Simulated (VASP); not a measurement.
The cell of Ga2HgTe4 (I-4, No. 82). Origin of the cell: a cell listed in the Materials Project, as set up for an electronic-structure calculation.

```yaml
crystal:
  lattice:
    - [6.20322, 0.00000, 0.00000]
    - [0.00000, 6.20322, 0.00000]
    - [0.00000, 0.00000, 11.91791]
  atoms:
    - { symbol: Hg, position: [0.00000, 0.00000, 0.00000] }
    - { symbol: Te, position: [0.22527, 0.75425, 0.36219] }
    - { symbol: Te, position: [0.25425, 0.27473, 0.13781] }
    - { symbol: Te, position: [0.74575, 0.72527, 0.13781] }
    - { symbol: Te, position: [0.77473, 0.24575, 0.36219] }
    - { symbol: Ga, position: [0.50000, 0.00000, 0.25000] }
    - { symbol: Ga, position: [0.50000, 0.50000, 0.00000] }
    - { symbol: Hg, position: [0.50000, 0.50000, 0.50000] }
    - { symbol: Te, position: [0.72527, 0.25425, 0.86219] }
    - { symbol: Te, position: [0.75425, 0.77473, 0.63781] }
    - { symbol: Te, position: [0.24575, 0.22527, 0.63781] }
    - { symbol: Te, position: [0.27473, 0.74575, 0.86219] }
    - { symbol: Ga, position: [0.00000, 0.50000, 0.75000] }
    - { symbol: Ga, position: [0.00000, 0.00000, 0.50000] }
```

At each point the valence sum V of an Ag+ ion is computed from the anions within 5 Å (s = exp((R0 − d)/b), R0 fitted to published crystal structures with b = 0.37 Å; R0: Ag+–Te 2.313 Å). Points too close to the other cations are excluded (2.2 Å from Hg, 2.2 Å from Ga). Ag+ is a guest here, not part of the formula. This is an empirical screen for pathways, not an energy calculation.

Along which directions could Ag+ move by this screen?

From a mismatch of about 0.60 v.u. the regions form a two-dimensional network in layers parallel to (001). No third dimension opens below 0.7 v.u. These are grid estimates, good to about 0.1 v.u.

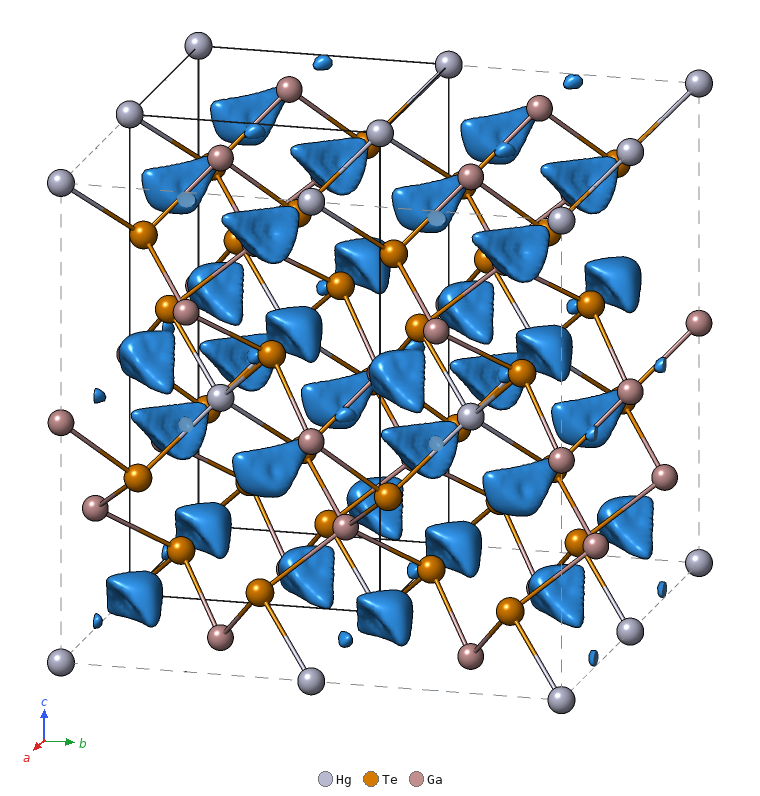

Bond-valence mismatch map for Ag+ in Ga2HgTe4 in space group I-4: the blue surface encloses the points where |V − 1| < 0.3 v.u. (2×2×1 cells, view slightly off an axis). Pale faces close the region where the drawn box cuts it.

Cost: the PBE single point behind this (7 atoms in its input) took 13 min of wall time on one MPI rank of Intel Xeon Platinum 8259CL (Skylake/Cascade Lake). Command: `mpirun -np 1 vasp_std > vasp.out`. The host was shared with other jobs, which can slow a run.
